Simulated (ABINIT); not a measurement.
Run report: Na, optical-spectrum calculation (part 2 of 2)

Na (P6₃/mmc, 2 atoms in the cell); Kohn-Sham DFT of a periodic cell, LDA, PseudoDojo NC SR LDA v0.4.1 standard, no spin polarisation (ABINIT 10.8.3); cutoff 1088.46 eV, 12×12×8 k-mesh, cold smearing of 0.136 eV. The structure derives from an entry of the Crystallography Open Database.

Geometry of the input (Å; fractional positions):
```
3.7670  0.0000  0.0000
-1.8835  3.2623  0.0000
0.0000  0.0000  6.1540
Na 0.6667  0.3333  0.7500
Na 0.3333  0.6667  0.2500
```

What the program printed, continued:
```
 ------------------------------------------------
 Atom  Sphere_radius  Integrated_density
    1        2.00000          7.94371763
    2        2.00000          7.94371763
================================================================================

 ----iterations are completed or convergence reached----

 Mean square residual over all n,k,spin=   62.011E-10; max=  34.777E-07
 reduced coordinates (array xred) for    2 atoms
       0.666666666667      0.333333333333      0.750000000000
       0.333333333333      0.666666666667      0.250000000000
 rms dE/dt=  0.0000E+00; max dE/dt=  0.0000E+00; dE/dt below (all hartree)
    1       0.000000000000      0.000000000000      0.000000000000
    2       0.000000000000      0.000000000000      0.000000000000

 cartesian coordinates (angstrom) at end:
    1      1.88350000000000     1.08743923203820     4.61550000000000
    2      0.00000000000000     2.17487846407640     1.53850000000000

 cartesian forces (hartree/bohr) at end:
    1     -0.00000000000000    -0.00000000000000    -0.00000000000000
    2     -0.00000000000000    -0.00000000000000    -0.00000000000000
 frms,max,avg= 0.0000000E+00 0.0000000E+00   0.000E+00  0.000E+00  0.000E+00 h/b

 cartesian forces (eV/Angstrom) at end:
    1     -0.00000000000000    -0.00000000000000    -0.00000000000000
    2     -0.00000000000000    -0.00000000000000    -0.00000000000000
 frms,max,avg= 0.0000000E+00 0.0000000E+00   0.000E+00  0.000E+00  0.000E+00 e/A
 length scales=  7.118598316295  7.118598316295 11.629374578836 bohr
              =  3.767000000000  3.767000000000  6.154000000000 angstroms
 Fermi (or HOMO) energy (hartree) =   0.01467   Average Vxc (hartree)=  -0.24334
 Eigenvalues (hartree) for nkpt=  76  k points:
 kpt#   1, nband= 13, wtk=  0.00174, kpt=  0.0000  0.0000  0.0625 (reduced coord)
  -1.91331   -1.91325   -0.90353   -0.90249   -0.90249   -0.90234   -0.90233   -0.90233
  -0.10272    0.02459    0.06193    0.37884    0.37884
      occupation numbers for kpt#   1
   2.00000    2.00000    2.00000    2.00000    2.00000    2.00000    2.00000    2.00000
   2.00000    0.00449    0.00000    0.00000    0.00000
 prteigrs : prtvol=0 or 1, do not print more k-points.

--- !EnergyTerms
iteration_state     : {dtset: 1, }
comment             : Components of total free energy in Hartree
kinetic             :  5.53825582641781E+01
hartree             :  4.06337487907413E+01
xc                  : -1.32868399945867E+01
Ewald energy        : -3.68829376011855E+01
psp_core            :  6.61203916314996E-01
local_psp           : -1.08064727655597E+02
non_local_psp       : -2.96707383966196E+01
internal            : -9.12277326767544E+01
'-kT*entropy'       : -1.31954357403757E-05
total_energy        : -9.12277458721901E+01
total_energy_eV     : -2.48243342927836E+03
band_energy         : -1.85494542679734E+01
...

 Cartesian components of stress tensor (hartree/bohr^3)
  sigma(1 1)=  3.16103335E-05  sigma(3 2)=  0.00000000E+00
  sigma(2 2)=  3.16103334E-05  sigma(3 1)=  0.00000000E+00
  sigma(3 3)=  3.69381272E-05  sigma(2 1)=  0.00000000E+00

-Cartesian components of stress tensor (GPa)         [Pressure= -9.8226E-01 GPa]
- sigma(1 1)=  9.30008120E-01  sigma(3 2)=  0.00000000E+00
- sigma(2 2)=  9.30008118E-01  sigma(3 1)=  0.00000000E+00
- sigma(3 3)=  1.08675722E+00  sigma(2 1)=  0.00000000E+00

================================================================================
== DATASET  2 ==================================================================

--- !DatasetInfo
iteration_state: {dtset: 2, }
dimensions: {natom: 2, nkpt: 76, mband: 25, nsppol: 1, nspinor: 1, nspden: 1, mpw: 6201, }
cutoff_energies: {ecut:  40.0, pawecutdg:  -1.0, }
electrons: {nelect:   1.80000000E+01, charge:   0.00000000E+00, occopt:   4.00000000E+00, tsmear:   4.99790782E-03, }
meta: {optdriver: 0, ionmov: 0, optcell: 0, iscf: -3, paral_kgb: 0, }
...

 mkfilename : getden/=0, take file _DEN from output of DATASET   1.

 Exchange-correlation functional for the present dataset will be:
  LDA: Perdew-Wang 92 LSD fit to Ceperley-Alder data - ixc=7
  J.P.Perdew and Y.Wang, PRB 45, 13244 (1992)

 Real(R)+Recip(G) space primitive vectors, cartesian coordinates (Bohr,Bohr^-1):
 R(1)=  7.1185983  0.0000000  0.0000000  G(1)=  0.1404771  0.0811045  0.0000000
 R(2)= -3.5592992  6.1648870  0.0000000  G(2)=  0.0000000  0.1622090  0.0000000
 R(3)=  0.0000000  0.0000000 11.6293746  G(3)=  0.0000000  0.0000000  0.0859891
 Unit cell volume ucvol=  5.1035922E+02 bohr^3
 Angles (23,13,12)=  9.00000000E+01  9.00000000E+01  1.20000000E+02 degrees

 getcut: wavevector=  0.0000  0.0000  0.0000  ngfft=  45  45  72
         ecut(hartree)=     40.000   => boxcut(ratio)=   2.17102
--------------------------------------------------------------------------------

================================================================================

--- !BeginCycle
iteration_state: {dtset: 2, }
solver: {iscf: -3, nstep: 120, nline: 4, wfoptalg: 0, }
tolerances: {tolwfr: 1.00E-12, }
...

     iter   Etot(hartree)      deltaE(h)  residm     vres2
 Non-SCF case, kpt    1 (  0.00000  0.00000  0.06250), residuals and eigenvalues=
  8.40E-13  2.45E-13  6.07E-13  1.18E-13  5.10E-14  9.12E-14  7.45E-14  1.24E-13
  2.05E-13  5.36E-13  5.01E-13  4.79E-13  4.64E-13  4.21E-13  2.67E-13  5.80E-13
  7.73E-13  6.18E-13  3.30E-13  5.09E-13  2.54E-13  1.33E-12  7.51E-13  7.20E-07
  3.22E-05
 -1.9133E+00 -1.9132E+00 -9.0353E-01 -9.0249E-01 -9.0249E-01 -9.0234E-01
 -9.0233E-01 -9.0233E-01 -1.0272E-01  2.4586E-02  6.1927E-02  3.7884E-01
  3.7884E-01  3.8820E-01  3.8820E-01  3.9238E-01  4.3975E-01  4.4087E-01
  4.9034E-01  4.9034E-01  4.9077E-01  4.9971E-01  4.9971E-01  5.4135E-01
  5.4148E-01
 prteigrs : prtvol=0 or 1, do not print more k-points.

--- !ResultsGS
iteration_state: {dtset: 2, }
comment   : Summary of ground state results
lattice_vectors:
- [  7.1185983,   0.0000000,   0.0000000, ]
- [ -3.5592992,   6.1648870,   0.0000000, ]
- [  0.0000000,   0.0000000,  11.6293746, ]
lattice_lengths: [   7.11860,    7.11860,   11.62937, ]
lattice_angles: [ 90.000,  90.000, 120.000, ] # degrees, (23, 13, 12)
lattice_volume:   5.1035922E+02
convergence: {deltae:  0.000E+00, res2:  0.000E+00, residm:  9.955E-13, diffor:  0.000E+00, }
etotal    :  -9.12277459E+01
entropy   :   0.00000000E+00
fermie    :   1.46724257E-02
cartesian_stress_tensor: null
pressure_GPa: null
xred      :
- [  6.6667E-01,   3.3333E-01,   7.5000E-01, Na]
- [  3.3333E-01,   6.6667E-01,   2.5000E-01, Na]
cartesian_forces: null
force_length_stats: {min: null, max: null, mean: null, }
...

 Integrated electronic density in atomic spheres:
 ------------------------------------------------
 Atom  Sphere_radius  Integrated_density
    1        2.00000          7.94371763
    2        2.00000          7.94371763
================================================================================

 ----iterations are completed or convergence reached----

 Mean square residual over all n,k,spin=   32.123E-14; max=  99.552E-14
 reduced coordinates (array xred) for    2 atoms
       0.666666666667      0.333333333333      0.750000000000
       0.333333333333      0.666666666667      0.250000000000

 cartesian coordinates (angstrom) at end:
    1      1.88350000000000     1.08743923203820     4.61550000000000
    2      0.00000000000000     2.17487846407640     1.53850000000000
 length scales=  7.118598316295  7.118598316295 11.629374578836 bohr
              =  3.767000000000  3.767000000000  6.154000000000 angstroms
 Eigenvalues (hartree) for nkpt=  76  k points:
 kpt#   1, nband= 25, wtk=  0.00174, kpt=  0.0000  0.0000  0.0625 (reduced coord)
  -1.91331   -1.91325   -0.90353   -0.90249   -0.90249   -0.90234   -0.90233   -0.90233
  -0.10272    0.02459    0.06193    0.37884    0.37884    0.38820    0.38820    0.39238
   0.43975    0.44087    0.49034    0.49034    0.49077    0.49971    0.49971    0.54135
   0.54148
      occupation numbers for kpt#   1
   2.00000    2.00000    2.00000    2.00000    2.00000    2.00000    2.00000    2.00000
   2.00000    0.00449    0.00000    0.00000    0.00000    0.00000    0.00000    0.00000
   0.00000    0.00000    0.00000    0.00000    0.00000    0.00000    0.00000    0.00000
   0.00000
 prteigrs : prtvol=0 or 1, do not print more k-points.

--- !EnergyTerms
iteration_state     : {dtset: 2, }
comment             : Components of total free energy in Hartree
kinetic             :  5.53825594307474E+01
hartree             :  4.06337487907413E+01
xc                  : -1.32868399945867E+01
Ewald energy        : -3.68829376011855E+01
psp_core            :  6.61203916314996E-01
local_psp           : -1.08064727655597E+02
non_local_psp       : -2.96707391763398E+01
internal            : -9.12277322899053E+01
'-kT*entropy'       : -1.31954356448128E-05
total_energy        : -9.12277454853409E+01
...

--- !EnergyTermsDC
iteration_state     : {dtset: 2, }
comment             : '"Double-counting" decomposition of free energy'
band_energy         : -1.85494542258162E+01
Ewald energy        : -3.68829376011855E+01
psp_core            :  6.61203916314996E-01
xc_dc               : -3.64565447660691E+01
internal            : -9.12277326767557E+01
'-kT*entropy'       : -1.31954356448128E-05
total_energy_dc     : -9.12277458721913E+01
...

================================================================================
== DATASET  3 ==================================================================

--- !DatasetInfo
iteration_state: {dtset: 3, }
dimensions: {natom: 2, nkpt: 76, mband: 21, nsppol: 1, nspinor: 1, nspden: 1, mpw: 6201, }
cutoff_energies: {ecut:  40.0, pawecutdg:  -1.0, }
electrons: {nelect:   1.80000000E+01, charge:   0.00000000E+00, occopt:   4.00000000E+00, tsmear:   4.99790782E-03, }
meta: {optdriver: 8, wfk_task: 7, }
...

 mkfilename : getwfk/=0, take file _WFK from output of DATASET   2.

 Exchange-correlation functional for the present dataset will be:
  LDA: Perdew-Wang 92 LSD fit to Ceperley-Alder data - ixc=7
  J.P.Perdew and Y.Wang, PRB 45, 13244 (1992)

--------------------------------------------------------------------------------

 Computation of velocity matrix elements (DDK)

 Parameters extracted from the Abinit header:
    ecut:     40.0
    nkpt:    1152
    mband:   25
    nsppol:  1
    nspinor: 1
    useylm:  0
    inclvkb: 2
    bmin: 1, bmax: 25
    Computing diagonal and off-diagonal matrix elements
    Between band index bmin: 1, bmax: 25

== END DATASET(S) ==============================================================
================================================================================

 -outvars: echo values of variables after computation  --------
            acell      7.1185983163E+00  7.1185983163E+00  1.1629374579E+01 Bohr
           etotal1    -9.1227745872E+01
           etotal2    -9.1227745872E+01
           etotal3     0.0000000000E+00
            fcart1    -0.0000000000E+00 -0.0000000000E+00 -0.0000000000E+00
                      -0.0000000000E+00 -0.0000000000E+00 -0.0000000000E+00
            fcart3     0.0000000000E+00  0.0000000000E+00  0.0000000000E+00
                       0.0000000000E+00  0.0000000000E+00  0.0000000000E+00
            rprim      1.0000000000E+00  0.0000000000E+00  0.0000000000E+00
                      -5.0000000000E-01  8.6602540380E-01  0.0000000000E+00
                       0.0000000000E+00  0.0000000000E+00  1.0000000000E+00
           strten1     3.1610333497E-05  3.1610333450E-05  3.6938127168E-05
                       0.0000000000E+00  0.0000000000E+00  0.0000000000E+00
           strten3     0.0000000000E+00  0.0000000000E+00  0.0000000000E+00
                       0.0000000000E+00  0.0000000000E+00  0.0000000000E+00
           xangst      1.8835000000E+00  1.0874392320E+00  4.6155000000E+00
                       8.6964423971E-17  2.1748784641E+00  1.5385000000E+00
             xred      6.6666666667E-01  3.3333333333E-01  7.5000000000E-01
                       3.3333333333E-01  6.6666666667E-01  2.5000000000E-01
 Calculation completed.
```

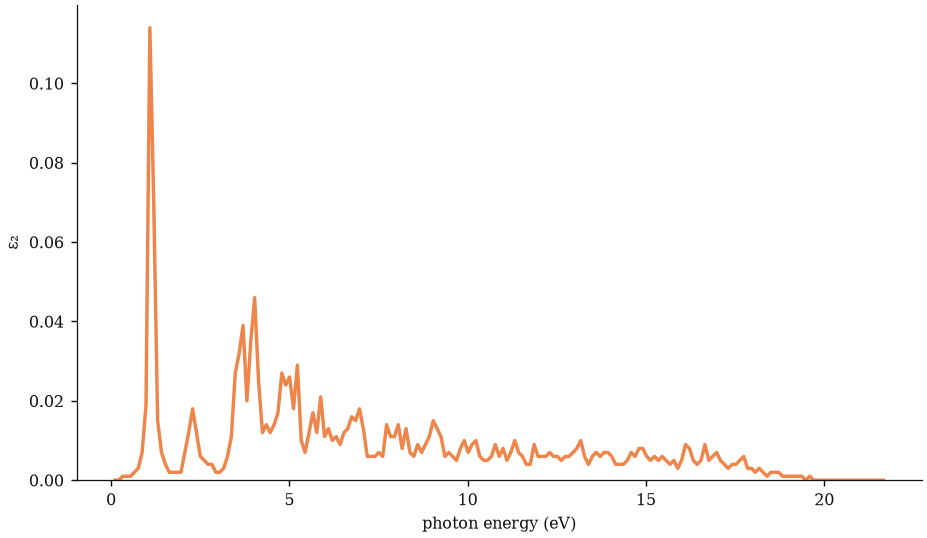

Figure 1. Imaginary part of the dielectric function (first component that the program prints). The highest peak, 0.1, lies at 1.09 eV.

Results in brief:

```tsv
quantity	value
outcome	converged
space group (tolerance 0.01 Å)	P6₃/mmc (194)
electrons treated	18
free energy	−2482.4334 eV
Fermi energy	0.399 eV
pressure	−0.98 GPa
largest force (length of the vector)	under 0.001 eV/Å
wall time	1.7 min (CPU time 6.7 min)
peak memory	3.6 GiB
```

Remarks:

Further notes kept with the run: Slow version without MPI-IO support. Processors send data to master. Points of doubt noted for this run: no intraband term.

Hardware used: 4 MPI ranks of Arm Neoverse V2. The host was shared with other jobs.
